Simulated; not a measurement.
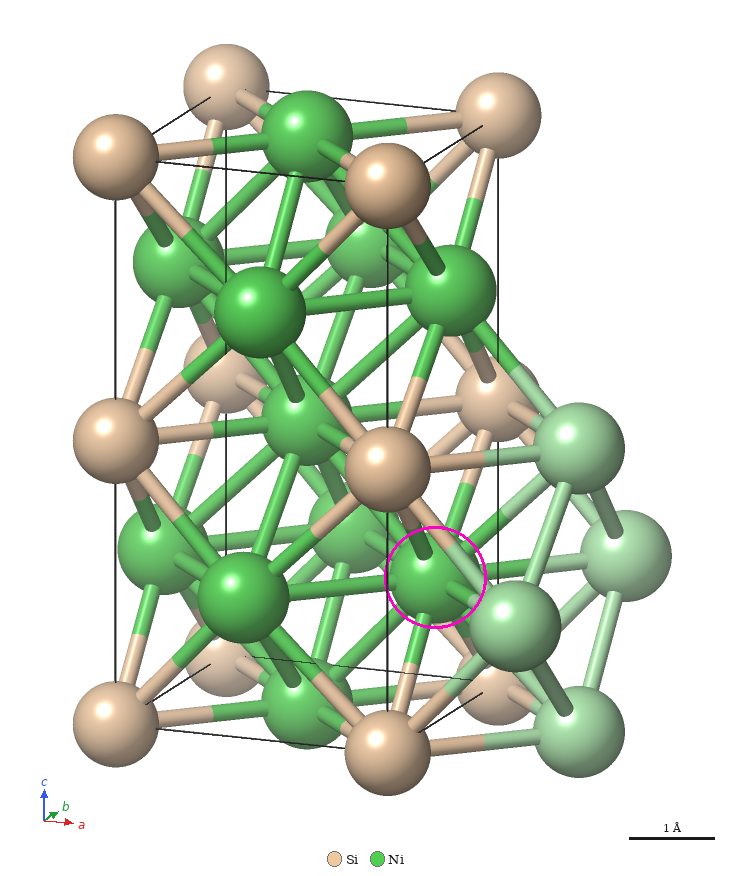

Ball-and-stick model, viewed slightly off an axis. The edges of the unit cell are marked. The neighbours of the ringed atom that lie outside the box are added in fainter colours.

Cell parameters: a = 3.461 Å, b = 3.461 Å, c = 6.922 Å, α = 90.00°, β = 90.00°, γ = 90.00°.

Treated as bonds: Ni–Ni up to 2.76 Å, Ni–Si up to 3.02 Å (cut-off distances).

Question: What composition does the cell have?

Answer: SiNi₃. The cell holds 2 Si, 6 Ni, counting shared atoms by their share.

Question: Identify the circled atom and its coordination.

Answer: It is a nickel atom, bonded to eight Ni and four Si in a distorted cuboctahedral arrangement (about 2.4 to 2.5 Å to Ni, 2.4 to 2.5 Å to Si).

Question: In how many dimensions do the bonds extend?

Answer: The bonds build a three-dimensional framework.

Question: What structure would it have without the distortion?

Answer: Strictly the space group is P2_1/m (No. 11, within 0.01 Å). It is a distorted form of a primitive cubic structure, space group Pm-3m (No. 221) within 0.25 Å: Cu₃Au (L1₂) type.

Origin of the cell: a structure as deposited in the Crystallography Open Database. The cell was then strained or its atoms displaced on purpose. The program was used for an electronic-structure calculation on it.

Cost: the PBEsol single point behind this (8 atoms in its input) needed 47 s of wall time on 2 threads of Intel Xeon Platinum 8488C (Sapphire Rapids), with a peak memory of 2 GiB. The command was `dft run input.yaml --threads 2 --pin off --max-ram 5120MiB --backend cpu --events-out ev --progress --plain --runs-dir out`. The host was shared with other jobs. The program was a development build.
